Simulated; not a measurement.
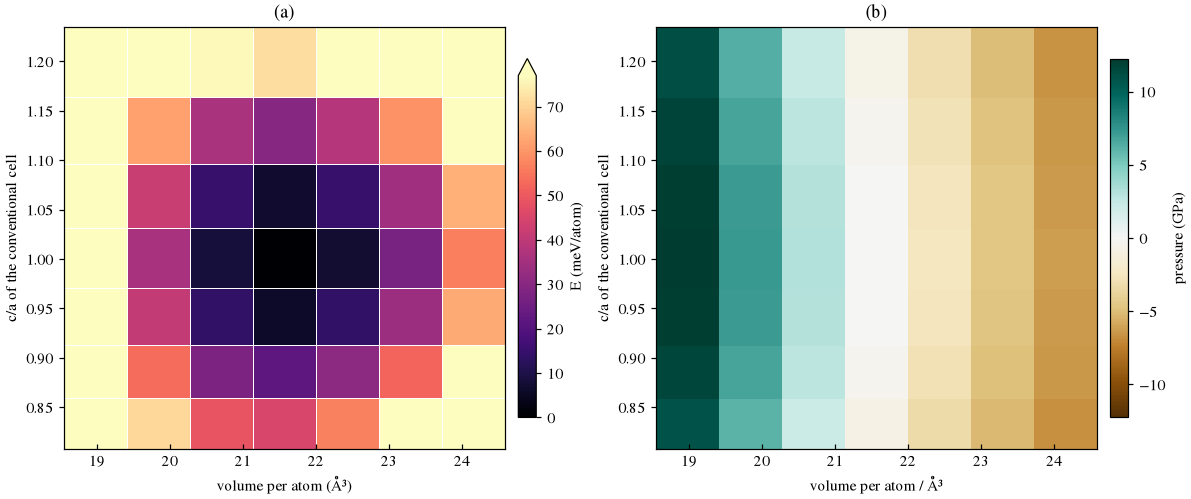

ZnSe (F-43m, No. 216; 2 atoms in the cell). The energy is mapped over volume and the cell's shape. First axis: volume per atom. Second axis: c/a of the conventional cell. Nothing is relaxed (symmetry fixes all fractional coordinates). The grid has 7 × 7 points. Points are written as (first, second). Energies are in meV/atom, from the lowest grid point. Method: DFT LDA, scalar-relativistic, plane waves, PAW. Settings: cutoff 520 eV, k-mesh 10×10×10, gaussian smearing 0.05 eV, no spin polarisation.

Panel (a) is the energy; panel (b) is the computed pressure, in GPa.

In the figure: one coloured cell a grid point, one colour for all values above the top of the scale.

Question: How does the pressure vary over the map, and what is it at the lowest grid point?

Answer: It runs from −6.8 GPa at (24.16 Å³, 0.834) to 12.3 GPa at (18.98 Å³, 1.000). At the lowest grid point, (21.57 Å³, 1.000), it is 0.0 GPa. The pressure is minus the slope of the energy with volume, so it vanishes at the true minimum, which need not be a grid point.

PAW datasets: the set soft_1.

Run time: the run behind this (2 atoms in its input) took 4.8 min of wall time on one thread of Intel Xeon 6975P-C (Granite Rapids). The command was `dft run input.yaml --threads 1 --pin off --max-ram 2048MiB --backend cpu --events-out ev --progress --plain --runs-dir out`. The host was shared, so the time is rough. The program was a development build.
